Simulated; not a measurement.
# Single-point calculation, with input and output: ZnO

System: ZnO (slab, 16 atoms in the cell).
Method: DFT, PBEsol, plane waves, PAW, no spin polarisation.

The structure derives from an entry of the Crystallography Open Database.

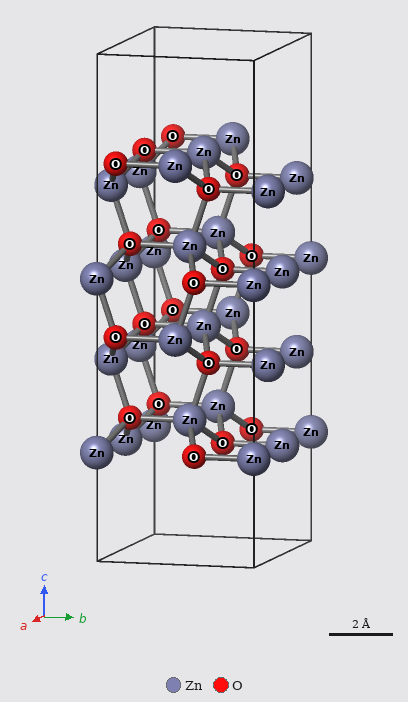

Fig. 1: The structure as given in the input (ball-and-stick view of the 2 × 1 repeat of the cell, with the vacuum cut short, seen slightly off an axis). An atom can appear more than once, as a periodic image. Near neighbours in the periodic cell (some may lie outside the picture): Zn has 3 O at 1.97 to 1.98 Å; O has 3 Zn at 1.97 to 1.98 Å; Zn has 4 O at 1.97 to 1.98 Å; O has 4 Zn at 1.97 to 1.98 Å.

### Input
```yaml
crystal:
  lattice:
    - [3.2300235105, 0.0, 0.0]
    - [0.0, 5.2142972728, 0.0]
    - [0.0, 0.0, 24.3242747163]
  atoms:
    - { symbol: Zn, position: [0.0, 0.9984156875, 0.3083339622] }
    - { symbol: O, position: [0.0, 0.6194843125, 0.3083339622] }
    - { symbol: Zn, position: [0.5, 0.4984156875, 0.3466671697] }
    - { symbol: O, position: [0.5, 0.1194843125, 0.3466671697] }
    - { symbol: Zn, position: [0.5, 0.9984156875, 0.4233335849] }
    - { symbol: O, position: [0.5, 0.6194843125, 0.4233335849] }
    - { symbol: Zn, position: [0.0, 0.4984156875, 0.4616667924] }
    - { symbol: O, position: [0.0, 0.1194843125, 0.4616667924] }
    - { symbol: Zn, position: [0.0, 0.9984156875, 0.5383332076] }
    - { symbol: O, position: [0.0, 0.6194843125, 0.5383332076] }
    - { symbol: Zn, position: [0.5, 0.4984156875, 0.5766664151] }
    - { symbol: O, position: [0.5, 0.1194843125, 0.5766664151] }
    - { symbol: Zn, position: [0.5, 0.9984156875, 0.6533328303] }
    - { symbol: O, position: [0.5, 0.6194843125, 0.6533328303] }
    - { symbol: Zn, position: [0.0, 0.4984156875, 0.6916660378] }
    - { symbol: O, position: [0.0, 0.1194843125, 0.6916660378] }
  symmetry: { detect: false }
basis:
  ecutwfc: "400 eV"
kpoints:
  mp_grid: { grid: [8, 5, 1] }
hamiltonian:
  xc: pbesol
scf:
  occupations: { method: gaussian, width: 0.05 }
  initial_density: { chi_scale: 0.1 }
output:
  forces: true
  eigenvalues: true
  stress: true
efield:
  axis: 3
  dipole_correction: true
  ramp_width: 0.04
```

Launch command:
```bash
dft run input.yaml --threads 2 --pin off --max-ram 5120MiB --backend cpu --events-out ev --progress --plain --runs-dir out
```

### What the program printed
```
Warning: basis.ecutwfc = 400 eV is below the records' recommended 420 eV, and the density's cutoff is lower with it unless basis.ecutrho_ratio is high enough to keep the records' density cutoff: compare with a run at a higher cutoff
Engine: dft, aarch64-unknown-linux-gnu
Pseudopotentials: kind: paw
Pseudopotential: Zn, paw, valence charge 12, recommended cutoff 420 eV (normal), Zn.paw
Pseudopotential: O, paw, valence charge 6, recommended cutoff 420 eV (normal), O.paw
Functional definition: PBEsol
  exchange = pbesol_x
  correlation = pbesol_c
Crystal: 16 atoms, lattice volume = 409.677 Å³
Basis set: ecut = 400 eV, 7445 PW (Γ), exchange–correlation on 48×72×320 points (8 copies of the dense FFT grid, shifted against one another)
Bands: 88, of which v1, the nominal top of the filled ones, is band 72 counted from 1 (71 counted from 0)
Symmetry: 1 space group operations
k-points: 21 of 40 (time reversal used)
Non-local potential: Zn, projectors of the file, l = 0: 2, l = 1: 2, l = 2: 3, l = 3: 1
Non-local potential: O, projectors of the file, l = 0: 2, l = 1: 2, l = 2: 1
PAW form: soft (Blöchl's): semilocal exchange-correlation on the pseudo side does not see the compensation charge
PAW frozen core: Zn, regenerated for the run's functional, and the local potential with it (the file was generated under x = pbe(κ = 0.804, μ = 0.2195149727645171), c = pbe(β = 0.06672455060314922))
PAW frozen core: O, regenerated for the run's functional, and the local potential with it (the file was generated under x = pbe(κ = 0.804, μ = 0.2195149727645171), c = pbe(β = 0.06672455060314922))
PAW one-centre angular grid: Zn, 590 points (default); XC on 64 Gauss nodes
PAW one-centre angular grid: O, 110 points (default); XC on 64 Gauss nodes
Initial density: superposition of atomic densities (chi_scale 0.1, normalization cell, long waves kept (reshape's long-wave potential 0.14 eV rms))
Initial wavefunctions: pseudopotential atomic-orbital guess
Functional: x = pbesol(κ = 0.804, μ = 0.12345679012345678), c = pbesol(β = 0.046)
SCF iter   1: F=—  HF=-30737.972481 eV  |F-HF|=—  |Δ(HF+E_count)|=         —  Δρ=6.93e-2  dr2=1.10e1  ethr=3.10e-3  p=0.000 e·Å  D=6.33e-14 V/Å  ΔV_dip=-0.00 eV  dr2_dipole=7.23e-10  V_vac-E_F(+/−)=6.53/6.53 eV  ⟨swp⟩=8.3  Hψ=8831  notcnv=0  defer=44
efield: sawtooth ramp at fractional position 0.9800 (placed from the atoms, in the widest stretch of the axis that holds none; the zero of the levels goes with the place), width 0.0400; the density the first Hamiltonian is built on has a dipole p = 0.000 e·Å; the dipole correction subtracts the counter field D = 6.33e-14 V/Å, which shifts the + side's vacuum level by -0.00 eV against the − side's; the planar-averaged density in the ramp window peaks in size at 2.8e-5 e/Å³
preconditioner: auto → Resta (q_TF=auto, 2.292 Å⁻¹)  ε∞=3.8  [insulator: Δε(μ)=1.098 eV  Ē_g=13.184 eV  σ=0.050 eV  W_gap=1.00  n_scr=68 (ndim 8)  ℏωp=22.0 eV  f_vac=0.504  D(μ)=0.00/eV (n_scr^D=0)  ε∞_Penn≈3.8  vacuum switching on, ρ_ref=1.3e-2 e/Å³]
SCF iter   2: F=—  HF=-30734.759657 eV  |F-HF|=—  |Δ(HF+E_count)|=    3.21e0  Δρ=1.37e-2  dr2=8.32e-1  ethr=3.10e-3  p=0.000 e·Å  D=4.18e-6 V/Å  ΔV_dip=-0.00 eV  dr2_dipole=3.92e-10  V_vac-E_F(+/−)=5.74/5.74 eV  ⟨swp⟩=2.1  Hψ=3600  notcnv=0  defer=224
SCF iter   3: F=—  HF=-30734.172076 eV  |F-HF|=—  |Δ(HF+E_count)|=   5.88e-1  Δρ=1.36e-2  dr2=5.20e-1  ethr=5.78e-4  p=0.000 e·Å  D=2.25e-6 V/Å  ΔV_dip=-0.00 eV  dr2_dipole=1.09e-10  V_vac-E_F(+/−)=5.43/5.43 eV  ⟨swp⟩=2.0  Hψ=3598  notcnv=0  defer=224
SCF iter   4: F=—  HF=-30734.059533 eV  |F-HF|=—  |Δ(HF+E_count)|=   1.13e-1  Δρ=3.27e-3  dr2=2.78e-2  ethr=3.61e-4  p=0.000 e·Å  D=9.32e-8 V/Å  ΔV_dip=-0.00 eV  dr2_dipole=2.90e-12  V_vac-E_F(+/−)=5.03/5.03 eV  ⟨swp⟩=2.3  Hψ=3086  notcnv=0  defer=224
SCF iter   5: F=—  HF=-30734.086628 eV  |F-HF|=—  |Δ(HF+E_count)|=   2.71e-2  Δρ=2.79e-3  dr2=2.33e-2  ethr=1.93e-5  p=0.000 e·Å  D=4.95e-7 V/Å  ΔV_dip=-0.00 eV  dr2_dipole=7.97e-12  V_vac-E_F(+/−)=4.92/4.92 eV  ⟨swp⟩=2.1  Hψ=3771  notcnv=0  defer=220
SCF iter   6: F=—  HF=-30734.082498 eV  |F-HF|=—  |Δ(HF+E_count)|=   4.13e-3  Δρ=8.33e-4  dr2=2.23e-3  ethr=1.62e-5  p=0.000 e·Å  D=7.48e-7 V/Å  ΔV_dip=-0.00 eV  dr2_dipole=6.03e-11  V_vac-E_F(+/−)=4.95/4.95 eV  ⟨swp⟩=2.0  Hψ=3103  notcnv=0  defer=220
SCF iter   7: F=—  HF=-30734.082253 eV  |F-HF|=—  |Δ(HF+E_count)|=   2.44e-4  Δρ=2.28e-4  dr2=2.44e-4  ethr=1.55e-6  p=-0.000 e·Å  D=-1.74e-7 V/Å  ΔV_dip=0.00 eV  dr2_dipole=4.65e-12  V_vac-E_F(+/−)=4.92/4.92 eV  ⟨swp⟩=2.0  Hψ=2948  notcnv=0  defer=220
SCF iter   8: F=—  HF=-30734.082349 eV  |F-HF|=—  |Δ(HF+E_count)|=   9.54e-5  Δρ=1.61e-4  dr2=6.71e-5  ethr=1.69e-7  p=0.000 e·Å  D=1.65e-10 V/Å  ΔV_dip=-0.00 eV  dr2_dipole=1.40e-13  V_vac-E_F(+/−)=4.91/4.91 eV  ⟨swp⟩=2.0  Hψ=3135  notcnv=0  defer=220
SCF iter   9: F=—  HF=-30734.082309 eV  |F-HF|=—  |Δ(HF+E_count)|=   3.93e-5  Δρ=5.58e-5  dr2=1.21e-5  ethr=4.66e-8  p=0.000 e·Å  D=1.24e-7 V/Å  ΔV_dip=-0.00 eV  dr2_dipole=4.07e-14  V_vac-E_F(+/−)=4.90/4.90 eV  ⟨swp⟩=2.0  Hψ=3132  notcnv=0  defer=220
SCF iter  10: F=—  HF=-30734.082311 eV  |F-HF|=—  |Δ(HF+E_count)|=   1.93e-6  Δρ=1.86e-5  dr2=1.52e-6  ethr=8.40e-9  p=0.000 e·Å  D=9.56e-8 V/Å  ΔV_dip=-0.00 eV  dr2_dipole=1.49e-13  V_vac-E_F(+/−)=4.90/4.90 eV  ⟨swp⟩=2.0  Hψ=3077  notcnv=0  defer=220
SCF iter  11: F=—  HF=-30734.082312 eV  |F-HF|=—  |Δ(HF+E_count)|=   6.96e-7  Δρ=7.89e-6  dr2=2.01e-7  ethr=1.06e-9  p=0.000 e·Å  D=4.91e-8 V/Å  ΔV_dip=-0.00 eV  dr2_dipole=1.20e-14  V_vac-E_F(+/−)=4.90/4.90 eV  ⟨swp⟩=2.0  Hψ=2966  notcnv=0  defer=220
SCF iter  12: F=-30734.082312 eV  HF=-30734.082312 eV  |F-HF|=8.85e-8  |Δ(HF+E_count)|=   2.09e-7  Δρ=4.84e-6  dr2=7.68e-8  ethr=6.94e-11  p=0.000 e·Å  D=9.75e-8 V/Å  ΔV_dip=-0.00 eV  dr2_dipole=6.86e-13  V_vac-E_F(+/−)=4.90/4.90 eV  ⟨swp⟩=15.2  Hψ=10730  notcnv=0
SCF 1 converged in 12 iterations: F = -30734.082312 eV  dr2 = 7.68e-8
  greatest PAW one-centre occupation: 0.988 electrons in one spin orbital (limit 2), on the Zn atom at site 14 (counted from 0), in its partial waves of l = 2
```

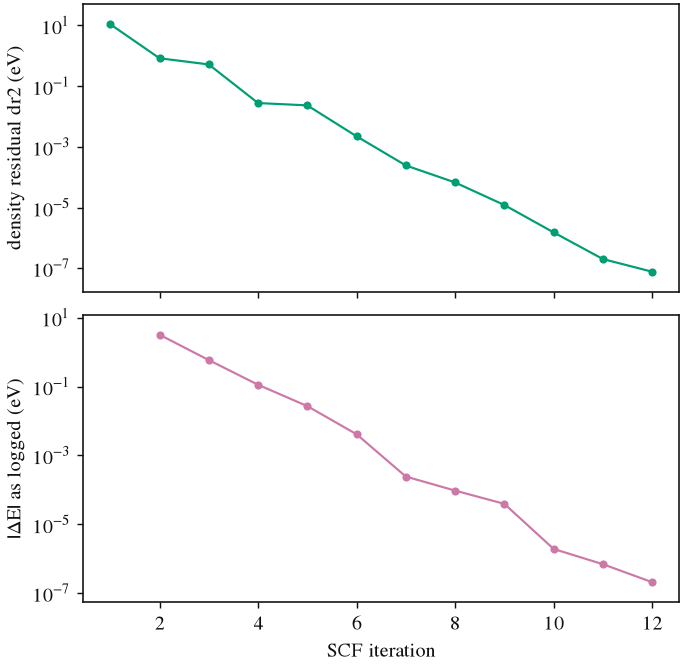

Fig. 2: Convergence of the self-consistent field: density residual dr2 and size of the energy change against the SCF iteration. The residual falls at every step.

```
SCF converged after 12 iterations
Free energy (F): -30734.082312 eV
Harris-Foulkes:  -30734.082312 eV  (|F-HF|=8.85e-8)
Internal energy: -30734.082312 eV  (E = F + TS)
E sigma→0 (E₀):  -30734.082312 eV
Fermi energy:    0.888211 eV
Dipole field:    D = -0.000001 V/Å  (p = -0.000002 e·Å, saw-weighted, corrected)
Work function:   Φ+ = 4.9005 eV   Φ− = 4.9004 eV
Levels:          The Fermi level and band energies are counted from a zero that moves with the ramp; work functions are not
--- Per-component energies (eV) ---
  E_band       = -723.730519
  E_kinetic    = 2437.223808
  E_local      = -151310.545209  (includes V_loc(G=0)·N_el)
  E_nonlocal   = 5347.111123
  E_hartree    = 73729.530047
  E_xc         = -1657.086794
  E_vxc        = -1153.934051  (∫ρ·V_xc dr)
  E_paw        = -15574.525748  (= ΣΔE_a)
  E_vpaw       = -3502.665510  (= ΣTr[D̂ρ^β])
  E_aug_tail   = 0.019067  (compensation charges beyond the density's cutoff)
  E_efield     = 0.000000  (sawtooth field / dipole correction)
  E_vefield    = 0.000000  (∫n·V_field dr)
  E_ewald      = 56287.530250
  E_core_change = 6.661143  (= ΣΔE_core)
  E_smearing   = -0.000000  (= −TS)
  E_closure    = -0.000000  (closes the sum)
  Σ components = -30734.082312   (vs F -30734.082312, Δ=0.00e0)
--- Forces (eV/Å), atoms counted from 1 ---
  atom   1  Zn     0.00000001    -1.41779416     1.23072079
  atom   2  O      0.00000002     0.75882195     0.17156436
  atom   3  Zn    -0.00000000     0.71550367    -0.78781983
  atom   4  O      0.00000001     0.06583663    -0.94643500
  atom   5  Zn    -0.00000002    -0.22044768     0.19435858
  atom   6  O      0.00000000     0.03457650     0.33935207
  atom   7  Zn    -0.00000002     0.07706857    -0.11542453
  atom   8  O      0.00000002    -0.01355880    -0.17915211
  atom   9  Zn    -0.00000001     0.07706849     0.11542492
  atom  10  O      0.00000001    -0.01355882     0.17915182
  atom  11  Zn    -0.00000001    -0.22044786    -0.19435871
  atom  12  O      0.00000001     0.03457645    -0.33935188
  atom  13  Zn    -0.00000000     0.71550442     0.78782149
  atom  14  O     -0.00000000     0.06583629     0.94643511
  atom  15  Zn     0.00000002    -1.41779477    -1.23071955
  atom  16  O      0.00000000     0.75882286    -0.17156656
  max |Σ_I F_I| component: 1.37e-5 eV/Å
--- Stress (GPa, compression-positive) ---
       -1.082464      -0.000000       0.000000
       -0.000000      -2.337259       0.000000
        0.000000       0.000000      -0.619299
  P = ⅓ Tr σ = -1.3463 GPa (-13.463 kbar)
--- Band table (eV; the first three rows and the last of 21) ---
  k-point 0: bands = ["-17.7293", "-17.6224", "-17.3876", "-17.1057", "-16.9095", "-16.7824", "-15.7353", "-15.7344", "-6.0023", "-5.9641", "-5.7485", "-5.7458", "-5.6122", "-5.5686", "-5.4785", "-5.4603", "-5.3617", "-5.3423", "-5.3400", "-5.2414", "-5.1943", "-5.1462", "-5.0679", "-4.9999", "-4.9730", "-4.9386", "-4.9272", "-4.9028", "-4.8093", "-4.8028", "-4.6844", "-4.6468", "-4.4211", "-4.4082", "-4.2930", "-4.2799", "-4.2186", "-4.2087", "-4.1972", "-4.1830", "-4.0593", "-3.9920", "-3.9633", "-3.9598", "-3.7968", "-3.7667", "-3.6836", "-3.6559", "-3.6358", "-3.6349", "-3.4631", "-3.4162", "-2.7493", "-2.6722", "-2.4409", "-1.8289", "-1.7583", "-1.4633", "-1.4198", "-0.9969", "-0.8413", "-0.6508", "-0.5947", "-0.3105", "-0.2294", "-0.0017", "0.0129", "0.0774", "0.2581", "0.2776", "0.6137", "0.6619", "1.1145", "1.8061", "2.9928", "4.3080", "5.4199", "5.8050", "5.9453", "6.0606", "6.7099", "6.8663", "7.5146", "7.6797", "8.0361", "8.0713", "8.4600", "8.4747"]
  k-point 1: bands = ["-17.6797", "-17.5946", "-17.3633", "-17.0878", "-16.9699", "-16.8210", "-15.7466", "-15.7456", "-6.0343", "-5.9974", "-5.7479", "-5.7456", "-5.6757", "-5.6688", "-5.5868", "-5.5781", "-5.4669", "-5.4019", "-5.3278", "-5.2415", "-5.2253", "-5.1665", "-5.0857", "-5.0370", "-5.0261", "-4.9419", "-4.9325", "-4.9322", "-4.9278", "-4.8510", "-4.7749", "-4.7123", "-4.4760", "-4.4199", "-4.2927", "-4.2909", "-4.2188", "-4.1908", "-4.1823", "-4.1803", "-4.0868", "-3.9995", "-3.9835", "-3.9316", "-3.8412", "-3.7466", "-3.6423", "-3.6406", "-3.4205", "-3.2597", "-3.1774", "-3.1498", "-2.8096", "-2.2735", "-2.1705", "-1.8799", "-1.6826", "-1.3629", "-1.2995", "-1.0750", "-0.9310", "-0.6016", "-0.5358", "-0.5154", "-0.4167", "-0.2658", "-0.0861", "-0.0096", "0.2308", "0.2544", "0.5556", "0.6012", "1.8236", "2.1827", "3.2141", "4.3839", "5.4691", "5.5599", "5.8926", "5.9860", "6.4820", "6.4876", "7.2059", "7.2812", "7.7044", "8.2557", "8.7893", "8.8119"]
  k-point 2: bands = ["-17.5798", "-17.5504", "-17.2865", "-17.1416", "-17.0089", "-16.9153", "-15.7648", "-15.7643", "-6.0864", "-6.0688", "-5.8061", "-5.7898", "-5.7616", "-5.7489", "-5.7462", "-5.7454", "-5.5596", "-5.5219", "-5.2850", "-5.2596", "-5.2305", "-5.2270", "-5.1018", "-5.0971", "-5.0698", "-5.0030", "-4.9814", "-4.9802", "-4.9279", "-4.9178", "-4.8450", "-4.8234", "-4.4717", "-4.4397", "-4.3157", "-4.3118", "-4.1896", "-4.1730", "-4.1438", "-4.1368", "-4.0249", "-4.0169", "-4.0148", "-3.9481", "-3.8605", "-3.8042", "-3.6495", "-3.6486", "-3.2758", "-3.0890", "-2.7148", "-2.5466", "-2.3870", "-2.1594", "-1.6089", "-1.4078", "-1.3769", "-1.3744", "-1.3558", "-1.1963", "-0.9232", "-0.8125", "-0.7443", "-0.6781", "-0.5782", "-0.3938", "-0.3803", "-0.2062", "0.2621", "0.2666", "0.4571", "0.4806", "2.7183", "2.8122", "3.8458", "4.6119", "4.8721", "5.2730", "5.6996", "5.7815", "6.1259", "6.2916", "6.7494", "7.1318", "7.6735", "7.8989", "8.1241", "8.6820"]
  k-point 20: bands = ["-17.2733", "-17.2730", "-16.9853", "-16.9112", "-16.7835", "-16.7809", "-15.5328", "-15.5328", "-5.8800", "-5.8761", "-5.8284", "-5.8263", "-5.6668", "-5.6630", "-5.5886", "-5.5441", "-5.2744", "-5.2610", "-5.2150", "-5.2107", "-5.1211", "-5.0604", "-5.0154", "-4.9652", "-4.9618", "-4.8675", "-4.8241", "-4.8236", "-4.7664", "-4.7377", "-4.6548", "-4.6470", "-4.6125", "-4.6113", "-4.3465", "-4.3426", "-4.0334", "-4.0205", "-4.0129", "-3.9984", "-3.9412", "-3.8872", "-3.8810", "-3.8678", "-3.7017", "-3.6834", "-3.6306", "-3.5855", "-3.3843", "-3.3539", "-3.3168", "-3.3134", "-3.1597", "-3.1314", "-3.0488", "-2.9895", "-2.0377", "-1.8321", "-1.8201", "-1.4217", "-1.3249", "-1.3082", "-1.3049", "-1.0837", "-0.9228", "-0.9086", "-0.8310", "-0.8010", "-0.7609", "-0.7536", "-0.0602", "-0.0547", "4.4496", "4.4815", "5.8590", "6.1251", "6.1844", "6.4485", "6.5602", "6.7155", "7.0590", "7.1925", "8.5328", "8.5684", "8.7525", "9.0241", "9.1929", "9.2849"]
```

### Key numbers

| quantity | value |
| --- | --- |
| outcome | converged |
| electrons treated | 144 |
| free energy | −30734.0823 eV |
| Fermi energy | 0.888 eV |
| gap on the k-point mesh | 0.45 eV |
| largest force (length of the vector) | 1.877 eV/Å |
| hardware | 2 threads of Arm Neoverse V1, 24 GiB of memory available, shared host |
| wall time | 71 s (CPU time 2.4 min) |
| peak memory | 0.92 GiB |

### Remarks

Settings noted for this run: basis.ecutwfc set to 400 eV (from 420); scf.initial_density.chi_scale set to 0.1; crystal.symmetry set to {"detect": false}. These settings are looser than, or depart from, a standard set-up, so the numbers are not reference values for this system. The program warns: the cutoff is below the recommended one. The mesh needn't hold the band edges, so the true gap of this method can differ.
